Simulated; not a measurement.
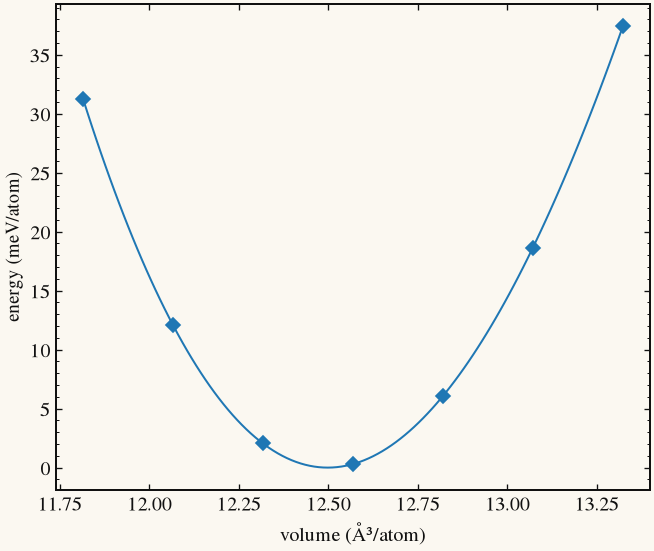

The picture above shows the energy against volume for HfC, space group Fm-3m (No. 225).

Starting cell:
```
CELL_PARAMETERS angstrom
0.00000 2.32500 2.32500
2.32500 0.00000 2.32500
2.32500 2.32500 0.00000
ATOMIC_POSITIONS crystal
Hf 0.50000 0.50000 0.50000
C 0.00000 0.00000 0.00000
```

Method: all-electron LAPW DFT, no spin polarisation; energies at scaled volumes of the given cell, shape and fractions fixed, counted from the fit's minimum, third-order Birch-Murnaghan fit. Level: r2SCAN.

k mesh 10×10×10; occupations Fermi–Dirac; smearing width 0.05 eV; potentials all electron LAPW, scalar relativistic; program settings basis error eV/atom 0.001.

This calculation gives: equilibrium volume 12.50 Å³/atom and bulk modulus 245 GPa.

Now Hf is replaced by Zr on all its sites, which gives ZrC in the same structure. What happens?

The equilibrium volume rises from 12.50 to 13.08 Å³/atom (+4.6 %) and the bulk modulus falls from 245 to 229 GPa (−6.5 %).

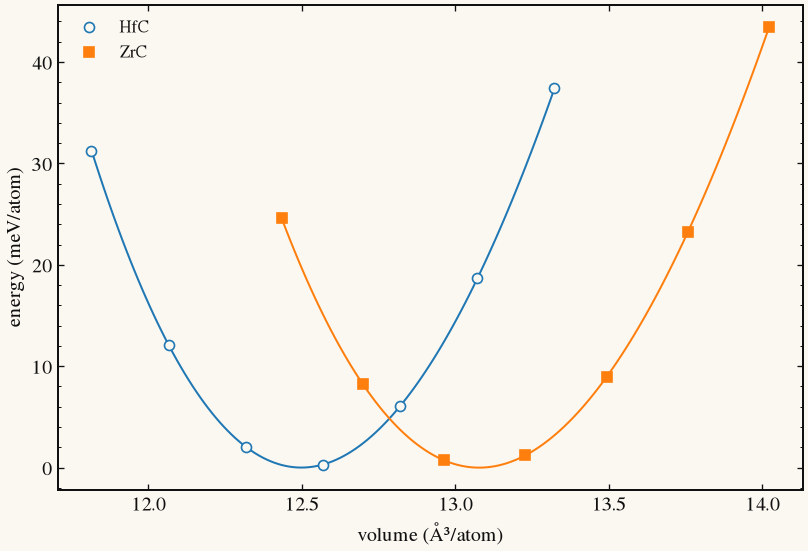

The two results together.

V0 and the bulk modulus come from third-order Birch–Murnaghan fits.

Of two timed runs behind this (r2SCAN equation of state; inputs of 2 atoms), the shorter took 91 s of wall time and the longer 1.8 min, on one thread of AMD EPYC 7R43 (Zen 3) or Arm Neoverse V2. The hosts were shared, and the program was a development build.
